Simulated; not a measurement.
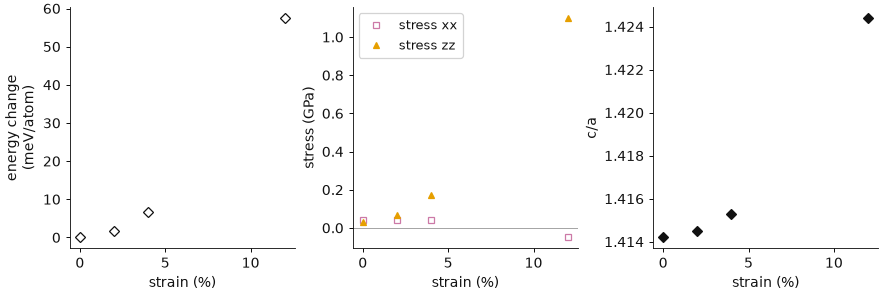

The figure shows the energy change, stress xx, c/a and stress zz against strain for Ge, space group Fd-3m (No. 227).

Structure:
```
CELL_PARAMETERS angstrom
2.83743 2.83743 0.00000
-2.83743 2.83743 0.00000
0.00000 0.00000 5.67485
ATOMIC_POSITIONS crystal
Ge 0.50000 0.50000 0.50000
Ge 0.50000 0.00000 0.25000
Ge 0.00000 0.00000 0.00000
Ge 0.00000 0.50000 0.75000
```

How it was computed, with an electronic-structure code: energy, stress and cell of a relaxed crystal along a series of strains, atoms and what the cell freedom names relaxed within the symmetry; stress is positive in compression; plane waves with PAW datasets, Γ-centred k mesh; energies extrapolated to zero smearing. Level: PBEsol, no spin polarisation.

wave cutoff 420 eV; k mesh 14×14×10; occupations Gaussian; smearing width 0.1 eV; strain kind shear ca; cell freedom cell held, c moved along a by strain times its height.

The stress yy equals the stress xx.

The points at strain 6 % and 8 % are left out of the plot. What values does the calculation give there?

```
strain (%)  energy change (meV/atom)  stress xx (GPa)     c/a  stress zz (GPa)
         6                     14.89             0.03  1.4168             0.33
         8                     26.22             0.01  1.4187             0.54
```

Keep in mind: the gap is small or closes, and spin-orbit coupling could change it.

Wall-clock times with 4 atoms in the input: PBEsol single point, 33 s; PBEsol relaxation (5 runs), 3.5 to 4.2 min each. They ran on one thread of Arm Neoverse V2. Launch command: `dft run input.yaml --threads 1 --pin off --max-ram 2560MiB --backend cpu --events-out ev --progress --plain --runs-dir out`. This isn't a like-for-like benchmark. The hosts were shared, and the program was a development build.
